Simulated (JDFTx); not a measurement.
# Fe: geometry relaxation (part 2 of 2)

Continued. System: Fe (Im-3m, 1 atom in the cell). Method: Kohn-Sham DFT of a periodic cell, PBE with D3(BJ), PseudoDojo-SR-PBE-0.5-standard, spin-polarised (JDFTx 1.7.0 (patched build)); cutoff 1224.51 eV, 13×13×13 k-mesh, fermi-dirac of 0.05 eV, collinear spins. The structure derives from an entry of the Crystallography Open Database.

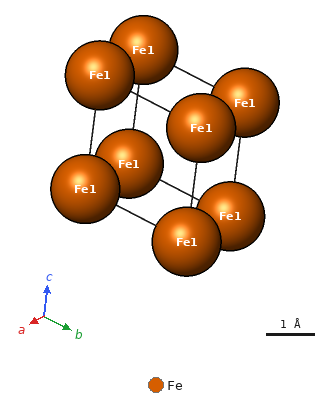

The geometry at step 3 of the log (spheres-only view of the cell of the calculation, seen slightly off an axis; atoms are numbered from 1 in the order of the input).

**The program's output, continued**
```
-------- Electronic minimization -----------
Will mix electronic density at each iteration.
	FillingsUpdate:  mu: +0.658778748  nElectrons: 16.000000  magneticMoment: [ Abs: 2.28475  Tot: +2.14166 ]
	FillingsUpdate:  mu: +0.725484998  nElectrons: 16.000000  magneticMoment: [ Abs: 2.47661  Tot: +2.32408 ]
SCF: Cycle:  0   F: -121.958137751905141   dF: -2.250e-03   |Residual|: 3.768e-02   |deigs|: 1.334e-03
	FillingsUpdate:  mu: +0.731652646  nElectrons: 16.000000  magneticMoment: [ Abs: 2.34866  Tot: +2.19322 ]
SCF: Cycle:  1   F: -121.958474509029728   dF: -3.368e-04   |Residual|: 2.036e-02   |deigs|: 4.835e-03
	FillingsUpdate:  mu: +0.729766699  nElectrons: 16.000000  magneticMoment: [ Abs: 2.27266  Tot: +2.13242 ]
SCF: Cycle:  2   F: -121.958562708350982   dF: -8.820e-05   |Residual|: 3.895e-03   |deigs|: 2.910e-03
	FillingsUpdate:  mu: +0.730604442  nElectrons: 16.000000  magneticMoment: [ Abs: 2.24577  Tot: +2.11859 ]
SCF: Cycle:  3   F: -121.958573379529909   dF: -1.067e-05   |Residual|: 1.010e-03   |deigs|: 6.014e-04
	FillingsUpdate:  mu: +0.730616342  nElectrons: 16.000000  magneticMoment: [ Abs: 2.24349  Tot: +2.11703 ]
SCF: Cycle:  4   F: -121.958573516874480   dF: -1.373e-07   |Residual|: 3.669e-04   |deigs|: 5.144e-05
	FillingsUpdate:  mu: +0.730624375  nElectrons: 16.000000  magneticMoment: [ Abs: 2.24356  Tot: +2.11714 ]
SCF: Cycle:  5   F: -121.958573537497188   dF: -2.062e-08   |Residual|: 1.220e-04   |deigs|: 1.182e-05
	FillingsUpdate:  mu: +0.730618556  nElectrons: 16.000000  magneticMoment: [ Abs: 2.24343  Tot: +2.11707 ]
SCF: Cycle:  6   F: -121.958573543297334   dF: -5.800e-09   |Residual|: 2.729e-05   |deigs|: 7.441e-06
	FillingsUpdate:  mu: +0.730618628  nElectrons: 16.000000  magneticMoment: [ Abs: 2.24340  Tot: +2.11702 ]
SCF: Cycle:  7   F: -121.958573544244132   dF: -9.468e-10   |Residual|: 1.157e-05   |deigs|: 3.884e-06
	FillingsUpdate:  mu: +0.730618867  nElectrons: 16.000000  magneticMoment: [ Abs: 2.24340  Tot: +2.11702 ]
SCF: Cycle:  8   F: -121.958573544536520   dF: -2.924e-10   |Residual|: 3.856e-06   |deigs|: 6.362e-06
SCF: Converged (|Delta E|<1.000000e-09 for 2 iters).

Setting wave functions to eigenvectors of Hamiltonian

Computing DFT-D3 correction:
# coordination-number Fe 10.469
# diagonal-C6 Fe 109.50
EvdW_6 =   -0.007695
EvdW_8 =   -0.006218
# Lattice vectors:
R =
[     -2.62743      2.62743      2.62743  ]
[      2.62743     -2.62743      2.62743  ]
[      2.62743      2.62743     -2.62743  ]
unit cell volume = 72.5529

# Strain tensor in Cartesian coordinates:
[   -0.0364674            0            0  ]
[            0   -0.0364674            0  ]
[            0            0   -0.0364674  ]

# Stress tensor in Cartesian coordinates [Eh/a0^3]:
[ -0.000235943            0            0  ]
[            0 -0.000235943            0  ]
[            0            0 -0.000235943  ]

# Ionic positions in lattice coordinates:
ion Fe   0.000000000000000   0.000000000000000   0.000000000000000 1

# Forces in Cartesian coordinates:
force Fe   0.000000000000000  -0.000000000000000  -0.000000000000000 1

# Energy components:
   Eewald =      -88.6458246738244213
       EH =       29.6924851821834253
     Eloc =      -99.2327672934807623
      Enl =       -6.8198412274596958
     EvdW =       -0.0139130934793592
      Exc =      -17.8011500430814422
 Exc_core =        3.3935477021809097
       KE =       57.4691997838649371
-------------------------------------
     Etot =     -121.9582636630963890
       TS =        0.0003098814401260
-------------------------------------
        F =     -121.9585735445365202

LatticeMinimize: Iter:   2  F: -121.958573544536520  |grad|_K:  6.850e-03  alpha:  1.000e+00  linmin:  1.000e+00

#--- Lowdin population analysis ---
# oxidation-state Fe +0.218
# magnetic-moments Fe +2.192

Computing DFT-D3 correction:
# coordination-number Fe 10.026
# diagonal-C6 Fe 109.50
EvdW_6 =   -0.007420
EvdW_8 =   -0.005990

-------- Electronic minimization -----------
Will mix electronic density at each iteration.
	FillingsUpdate:  mu: +0.730618867  nElectrons: 16.000000  magneticMoment: [ Abs: 2.32453  Tot: +2.19358 ]
	FillingsUpdate:  mu: +0.700647361  nElectrons: 16.000000  magneticMoment: [ Abs: 2.24425  Tot: +2.11702 ]
SCF: Cycle:  0   F: -121.958755264178833   dF: -3.928e-04   |Residual|: 1.241e-02   |deigs|: 2.641e-04
	FillingsUpdate:  mu: +0.697724878  nElectrons: 16.000000  magneticMoment: [ Abs: 2.28026  Tot: +2.15037 ]
SCF: Cycle:  1   F: -121.958816224994905   dF: -6.096e-05   |Residual|: 7.137e-03   |deigs|: 2.361e-03
	FillingsUpdate:  mu: +0.698533300  nElectrons: 16.000000  magneticMoment: [ Abs: 2.29730  Tot: +2.16397 ]
SCF: Cycle:  2   F: -121.958833148979309   dF: -1.692e-05   |Residual|: 1.905e-03   |deigs|: 9.849e-04
	FillingsUpdate:  mu: +0.698420494  nElectrons: 16.000000  magneticMoment: [ Abs: 2.31146  Tot: +2.17318 ]
SCF: Cycle:  3   F: -121.958834005864134   dF: -8.569e-07   |Residual|: 4.590e-04   |deigs|: 1.736e-04
	FillingsUpdate:  mu: +0.698400645  nElectrons: 16.000000  magneticMoment: [ Abs: 2.31330  Tot: +2.17480 ]
SCF: Cycle:  4   F: -121.958834047141011   dF: -4.128e-08   |Residual|: 1.077e-04   |deigs|: 3.301e-05
	FillingsUpdate:  mu: +0.698392648  nElectrons: 16.000000  magneticMoment: [ Abs: 2.31366  Tot: +2.17516 ]
SCF: Cycle:  5   F: -121.958834052735739   dF: -5.595e-09   |Residual|: 5.157e-05   |deigs|: 6.839e-06
	FillingsUpdate:  mu: +0.698390040  nElectrons: 16.000000  magneticMoment: [ Abs: 2.31375  Tot: +2.17521 ]
SCF: Cycle:  6   F: -121.958834053685067   dF: -9.493e-10   |Residual|: 1.282e-05   |deigs|: 2.922e-06
	FillingsUpdate:  mu: +0.698391664  nElectrons: 16.000000  magneticMoment: [ Abs: 2.31371  Tot: +2.17518 ]
SCF: Cycle:  7   F: -121.958834053910493   dF: -2.254e-10   |Residual|: 4.265e-06   |deigs|: 2.227e-05
SCF: Converged (|Delta E|<1.000000e-09 for 2 iters).

Setting wave functions to eigenvectors of Hamiltonian

Computing DFT-D3 correction:
# coordination-number Fe 10.026
# diagonal-C6 Fe 109.50
EvdW_6 =   -0.007420
EvdW_8 =   -0.005990
# Lattice vectors:
R =
[     -2.65873      2.65873      2.65873  ]
[      2.65873     -2.65873      2.65873  ]
[      2.65873      2.65873     -2.65873  ]
unit cell volume = 75.1769

# Strain tensor in Cartesian coordinates:
[    -0.024989            0            0  ]
[            0    -0.024989            0  ]
[            0            0    -0.024989  ]

# Stress tensor in Cartesian coordinates [Eh/a0^3]:
[  2.50057e-05            0            0  ]
[            0  2.50057e-05            0  ]
[            0            0  2.50057e-05  ]

# Ionic positions in lattice coordinates:
ion Fe   0.000000000000000   0.000000000000000   0.000000000000000 1

# Forces in Cartesian coordinates:
force Fe  -0.000000000000000   0.000000000000000   0.000000000000000 1

# Energy components:
   Eewald =      -87.6022296985781139
       EH =       30.2812961056980221
     Eloc =     -100.8482118552595921
      Enl =       -6.8367579466281887
     EvdW =       -0.0134102170066611
      Exc =      -17.7903894353563636
 Exc_core =        3.3935480487139231
       KE =       57.4576493354666766
-------------------------------------
     Etot =     -121.9585056629503015
       TS =        0.0003283909601871
-------------------------------------
        F =     -121.9588340539104934

LatticeMinimize: Iter:   3  F: -121.958834053910493  |grad|_K:  7.522e-04  alpha:  1.000e+00  linmin:  1.000e+00

#--- Lowdin population analysis ---
# oxidation-state Fe +0.221
# magnetic-moments Fe +2.255

Computing DFT-D3 correction:
# coordination-number Fe 10.068
# diagonal-C6 Fe 109.50
EvdW_6 =   -0.007445
EvdW_8 =   -0.006011

-------- Electronic minimization -----------
Will mix electronic density at each iteration.
	FillingsUpdate:  mu: +0.698391664  nElectrons: 16.000000  magneticMoment: [ Abs: 2.30612  Tot: +2.16805 ]
	FillingsUpdate:  mu: +0.701101036  nElectrons: 16.000000  magneticMoment: [ Abs: 2.31362  Tot: +2.17518 ]
SCF: Cycle:  0   F: -121.958837002016125   dF: -3.686e-06   |Residual|: 1.248e-03   |deigs|: 1.752e-05
	FillingsUpdate:  mu: +0.701358592  nElectrons: 16.000000  magneticMoment: [ Abs: 2.30965  Tot: +2.17132 ]
SCF: Cycle:  1   F: -121.958837552450063   dF: -5.504e-07   |Residual|: 6.938e-04   |deigs|: 2.042e-04
	FillingsUpdate:  mu: +0.701289028  nElectrons: 16.000000  magneticMoment: [ Abs: 2.30752  Tot: +2.16961 ]
SCF: Cycle:  2   F: -121.958837681715025   dF: -1.293e-07   |Residual|: 1.848e-04   |deigs|: 9.426e-05
	FillingsUpdate:  mu: +0.701308973  nElectrons: 16.000000  magneticMoment: [ Abs: 2.30606  Tot: +2.16866 ]
SCF: Cycle:  3   F: -121.958837692404259   dF: -1.069e-08   |Residual|: 3.710e-05   |deigs|: 1.829e-05
	FillingsUpdate:  mu: +0.701309531  nElectrons: 16.000000  magneticMoment: [ Abs: 2.30593  Tot: +2.16854 ]
SCF: Cycle:  4   F: -121.958837692753718   dF: -3.495e-10   |Residual|: 9.767e-06   |deigs|: 2.778e-06
	FillingsUpdate:  mu: +0.701310026  nElectrons: 16.000000  magneticMoment: [ Abs: 2.30591  Tot: +2.16852 ]
SCF: Cycle:  5   F: -121.958837692813333   dF: -5.961e-11   |Residual|: 4.245e-06   |deigs|: 1.025e-06
SCF: Converged (|Delta E|<1.000000e-09 for 2 iters).

Setting wave functions to eigenvectors of Hamiltonian

Computing DFT-D3 correction:
# coordination-number Fe 10.068
# diagonal-C6 Fe 109.50
EvdW_6 =   -0.007445
EvdW_8 =   -0.006011
# Lattice vectors:
R =
[     -2.65583      2.65583      2.65583  ]
[      2.65583     -2.65583      2.65583  ]
[      2.65583      2.65583     -2.65583  ]
unit cell volume = 74.9306

# Strain tensor in Cartesian coordinates:
[   -0.0260549            0            0  ]
[            0   -0.0260549            0  ]
[            0            0   -0.0260549  ]

# Stress tensor in Cartesian coordinates [Eh/a0^3]:
[  4.10842e-06            0            0  ]
[            0  4.10842e-06            0  ]
[            0            0  4.10842e-06  ]

# Ionic positions in lattice coordinates:
ion Fe   0.000000000000000   0.000000000000000   0.000000000000000 1

# Forces in Cartesian coordinates:
force Fe  -0.000000000000000  -0.000000000000000  -0.000000000000000 1

# Energy components:
   Eewald =      -87.6981083934852848
       EH =       30.2266243770926977
     Eloc =     -100.6990011806914964
      Enl =       -6.8350511957951827
     EvdW =       -0.0134559478266234
      Exc =      -17.7912555354584008
 Exc_core =        3.3935480971674079
       KE =       57.4581871456762059
-------------------------------------
     Etot =     -121.9585126333206659
       TS =        0.0003250594926636
-------------------------------------
        F =     -121.9588376928133329

LatticeMinimize: Iter:   4  F: -121.958837692813333  |grad|_K:  1.232e-04  alpha:  1.000e+00  linmin: -1.000e+00

#--- Lowdin population analysis ---
# oxidation-state Fe +0.221
# magnetic-moments Fe +2.248

Computing DFT-D3 correction:
# coordination-number Fe 10.075
# diagonal-C6 Fe 109.50
EvdW_6 =   -0.007449
EvdW_8 =   -0.006014

-------- Electronic minimization -----------
Will mix electronic density at each iteration.
	FillingsUpdate:  mu: +0.701310026  nElectrons: 16.000000  magneticMoment: [ Abs: 2.30463  Tot: +2.16732 ]
	FillingsUpdate:  mu: +0.701770563  nElectrons: 16.000000  magneticMoment: [ Abs: 2.30590  Tot: +2.16853 ]
SCF: Cycle:  0   F: -121.958837768637324   dF: -1.043e-07   |Residual|: 2.021e-04   |deigs|: 6.937e-07
	FillingsUpdate:  mu: +0.701813151  nElectrons: 16.000000  magneticMoment: [ Abs: 2.30525  Tot: +2.16790 ]
SCF: Cycle:  1   F: -121.958837785916131   dF: -1.728e-08   |Residual|: 1.098e-04   |deigs|: 3.367e-05
	FillingsUpdate:  mu: +0.701802894  nElectrons: 16.000000  magneticMoment: [ Abs: 2.30490  Tot: +2.16762 ]
SCF: Cycle:  2   F: -121.958837788959173   dF: -3.043e-09   |Residual|: 2.935e-05   |deigs|: 1.463e-05
	FillingsUpdate:  mu: +0.701806283  nElectrons: 16.000000  magneticMoment: [ Abs: 2.30466  Tot: +2.16747 ]
SCF: Cycle:  3   F: -121.958837789238473   dF: -2.793e-10   |Residual|: 6.005e-06   |deigs|: 3.022e-06
	FillingsUpdate:  mu: +0.701806201  nElectrons: 16.000000  magneticMoment: [ Abs: 2.30465  Tot: +2.16746 ]
SCF: Cycle:  4   F: -121.958837789253749   dF: -1.528e-11   |Residual|: 1.646e-06   |deigs|: 7.930e-07
SCF: Converged (|Delta E|<1.000000e-09 for 2 iters).

Setting wave functions to eigenvectors of Hamiltonian

Computing DFT-D3 correction:
# coordination-number Fe 10.075
# diagonal-C6 Fe 109.50
EvdW_6 =   -0.007449
EvdW_8 =   -0.006014
# Lattice vectors:
R =
[     -2.65533      2.65533      2.65533  ]
[      2.65533     -2.65533      2.65533  ]
[      2.65533      2.65533     -2.65533  ]
unit cell volume = 74.8889

# Strain tensor in Cartesian coordinates:
[   -0.0262355            0            0  ]
[            0   -0.0262355            0  ]
[            0            0   -0.0262355  ]

# Stress tensor in Cartesian coordinates [Eh/a0^3]:
[  4.63496e-07            0            0  ]
[            0  4.63496e-07            0  ]
[            0            0  4.63496e-07  ]

# Ionic positions in lattice coordinates:
ion Fe   0.000000000000000   0.000000000000000   0.000000000000000 1

# Forces in Cartesian coordinates:
force Fe   0.000000000000000   0.000000000000000   0.000000000000000 1

# Energy components:
   Eewald =      -87.7143745065310299
       EH =       30.2173690929603929
     Eloc =     -100.6737184683169630
      Enl =       -6.8347694156221559
     EvdW =       -0.0134637158343024
      Exc =      -17.7914077116670910
 Exc_core =        3.3935481016583555
       KE =       57.4583033686477975
-------------------------------------
     Etot =     -121.9585132547049966
       TS =        0.0003245345487568
-------------------------------------
        F =     -121.9588377892537494

LatticeMinimize: Iter:   5  F: -121.958837789253749  |grad|_K:  1.389e-05  alpha:  1.000e+00  linmin: -1.000e+00

#--- Lowdin population analysis ---
# oxidation-state Fe +0.221
# magnetic-moments Fe +2.246

Computing DFT-D3 correction:
# coordination-number Fe 10.076
# diagonal-C6 Fe 109.50
EvdW_6 =   -0.007450
EvdW_8 =   -0.006015

-------- Electronic minimization -----------
Will mix electronic density at each iteration.
	FillingsUpdate:  mu: +0.701806201  nElectrons: 16.000000  magneticMoment: [ Abs: 2.30451  Tot: +2.16733 ]
	FillingsUpdate:  mu: +0.701855084  nElectrons: 16.000000  magneticMoment: [ Abs: 2.30465  Tot: +2.16746 ]
SCF: Cycle:  0   F: -121.958837789397094   dF: -3.456e-10   |Residual|: 2.014e-05   |deigs|: 4.851e-07
	FillingsUpdate:  mu: +0.701859160  nElectrons: 16.000000  magneticMoment: [ Abs: 2.30458  Tot: +2.16739 ]
SCF: Cycle:  1   F: -121.958837790442232   dF: -1.045e-09   |Residual|: 1.124e-05   |deigs|: 8.037e-06
	FillingsUpdate:  mu: +0.701858588  nElectrons: 16.000000  magneticMoment: [ Abs: 2.30454  Tot: +2.16736 ]
SCF: Cycle:  2   F: -121.958837790462695   dF: -2.046e-11   |Residual|: 2.783e-06   |deigs|: 5.164e-06
	FillingsUpdate:  mu: +0.701858876  nElectrons: 16.000000  magneticMoment: [ Abs: 2.30451  Tot: +2.16734 ]
SCF: Cycle:  3   F: -121.958837790466134   dF: -3.439e-12   |Residual|: 7.579e-07   |deigs|: 8.101e-07
SCF: Converged (|Delta E|<1.000000e-09 for 2 iters).

Setting wave functions to eigenvectors of Hamiltonian

Computing DFT-D3 correction:
# coordination-number Fe 10.076
# diagonal-C6 Fe 109.50
EvdW_6 =   -0.007450
EvdW_8 =   -0.006015
# Lattice vectors:
R =
[     -2.65528      2.65528      2.65528  ]
[      2.65528     -2.65528      2.65528  ]
[      2.65528      2.65528     -2.65528  ]
unit cell volume = 74.8845

# Strain tensor in Cartesian coordinates:
[   -0.0262547            0            0  ]
[            0   -0.0262547            0  ]
[            0            0   -0.0262547  ]

# Stress tensor in Cartesian coordinates [Eh/a0^3]:
[  5.37431e-08            0            0  ]
[            0  5.37431e-08            0  ]
[            0            0  5.37431e-08  ]

# Ionic positions in lattice coordinates:
ion Fe   0.000000000000000   0.000000000000000   0.000000000000000 1

# Forces in Cartesian coordinates:
force Fe   0.000000000000000   0.000000000000000  -0.000000000000000 1

# Energy components:
   Eewald =      -87.7160993053619933
       EH =       30.2163850706508441
     Eloc =     -100.6710328739268476
      Enl =       -6.8347388693495139
     EvdW =       -0.0134645396488026
      Exc =      -17.7914234091333583
 Exc_core =        3.3935481020896412
       KE =       57.4583125136149278
-------------------------------------
     Etot =     -121.9585133110650901
       TS =        0.0003244794010493
-------------------------------------
        F =     -121.9588377904661343

LatticeMinimize: Iter:   6  F: -121.958837790466134  |grad|_K:  1.610e-06  alpha:  1.000e+00  linmin: -1.000e+00
LatticeMinimize: Converged (|Delta F|<1.000000e-06 for 2 iters).

#--- Lowdin population analysis ---
# oxidation-state Fe +0.221
# magnetic-moments Fe +2.246

Dumping 'run.eigStats' ...
	eMin: -2.533392 at state 0 ( [ +0.000000 +0.000000 +0.000000 ] spin 1 )
	HOMO: +0.701781 at state 39 ( [ +0.076923 +0.384615 -0.384615 ] spin 1 )
	mu  : +0.701859
	LUMO: +0.702466 at state 83 ( [ +0.461538 +0.461538 -0.461538 ] spin 1 )
	eMax: +2.093523 at state 150 ( [ +0.230769 +0.230769 +0.230769 ] spin -1 )
	HOMO-LUMO gap: +0.000685
	Optical gap  : +0.013796 at state 152 ( [ +0.230769 +0.307692 -0.307692 ] spin -1 )
Done!
```

**Trajectory as extended XYZ (Å, eV, eV/Å), 7 frames, from step=0 to step=6**
```
1
Lattice="-1.4430 1.4430 1.4430 1.4430 -1.4430 1.4430 1.4430 1.4430 -1.4430" Properties=species:S:1:pos:R:3:forces:R:3 step=0 energy=-3318.63554
Fe    0.0000    0.0000    0.0000    0.0000   0.0000   0.0000
1
Lattice="-1.4288 1.4288 1.4288 1.4288 -1.4288 1.4288 1.4288 1.4288 -1.4288" Properties=species:S:1:pos:R:3:forces:R:3 step=1 energy=-3318.65479
Fe    0.0000    0.0000    0.0000    0.0000   0.0000   0.0000
1
Lattice="-1.3904 1.3904 1.3904 1.3904 -1.3904 1.3904 1.3904 1.3904 -1.3904" Properties=species:S:1:pos:R:3:forces:R:3 step=2 energy=-3318.66185
Fe    0.0000    0.0000    0.0000    0.0000   0.0000   0.0000
1
Lattice="-1.4069 1.4069 1.4069 1.4069 -1.4069 1.4069 1.4069 1.4069 -1.4069" Properties=species:S:1:pos:R:3:forces:R:3 step=3 energy=-3318.66894
Fe    0.0000    0.0000    0.0000    0.0000   0.0000   0.0000
1
Lattice="-1.4054 1.4054 1.4054 1.4054 -1.4054 1.4054 1.4054 1.4054 -1.4054" Properties=species:S:1:pos:R:3:forces:R:3 step=4 energy=-3318.66904
Fe    0.0000    0.0000    0.0000    0.0000   0.0000   0.0000
1
Lattice="-1.4051 1.4051 1.4051 1.4051 -1.4051 1.4051 1.4051 1.4051 -1.4051" Properties=species:S:1:pos:R:3:forces:R:3 step=5 energy=-3318.66904
Fe    0.0000    0.0000    0.0000    0.0000   0.0000   0.0000
1
Lattice="-1.4051 1.4051 1.4051 1.4051 -1.4051 1.4051 1.4051 1.4051 -1.4051" Properties=species:S:1:pos:R:3:forces:R:3 step=6 energy=-3318.66904
Fe    0.0000    0.0000    0.0000    0.0000   0.0000   0.0000
```

This output came from the following input.

**Input file**
```
lattice \
   -1.4430000000     1.4430000000     1.4430000000 \
    1.4430000000    -1.4430000000     1.4430000000 \
    1.4430000000     1.4430000000    -1.4430000000
latt-scale 1.889726124626 1.889726124626 1.889726124626
coords-type Lattice
ion Fe     0.0000000000     0.0000000000     0.0000000000 1

ion-species pseudo/Fe.upf
elec-cutoff 45
elec-ex-corr gga-PBE
van-der-waals D3BJ
kpoint-folding 13 13 13
elec-smearing Fermi 0.0018374661
elec-n-bands 15
spintype z-spin
initial-magnetic-moments Fe 3
elec-initial-magnetization 3 no
electronic-SCF nIterations 100 energyDiffThreshold 1e-09
electronic-minimize nIterations 30 energyDiffThreshold 1e-7
forces-output-coords Cartesian
lattice-minimize nIterations 40 energyDiffThreshold 1e-6

dump-name run.$VAR
dump End Ecomponents EigStats BandEigs Kpoints Forces Stress
```

Launched with:
```bash
jdftx -c 1 -i Fe.in -o Fe.out
```

**Results in brief**

- outcome: converged
- space group (tolerance 0.01 Å): Im-3m (229)
- electrons treated: 16
- free energy: −3318.6690 eV
- Fermi energy: 19.099 eV
- gap on the k-point mesh: none (metallic)
- net moment of the cell: 2.17 μB
- integrated absolute moment: 2.30 μB
- pressure: 0.00 GPa
- final volume: 11.10 Å³
- largest force (length of the vector) at the end: under 0.001 eV/Å
- final cell: a = 2.434 Å, b = 2.434 Å, c = 2.434 Å, α = 109.47°, β = 109.47°, γ = 109.47°
- hardware: 1 thread of Intel Xeon (Sapphire Rapids), 16 GiB of memory available, shared host
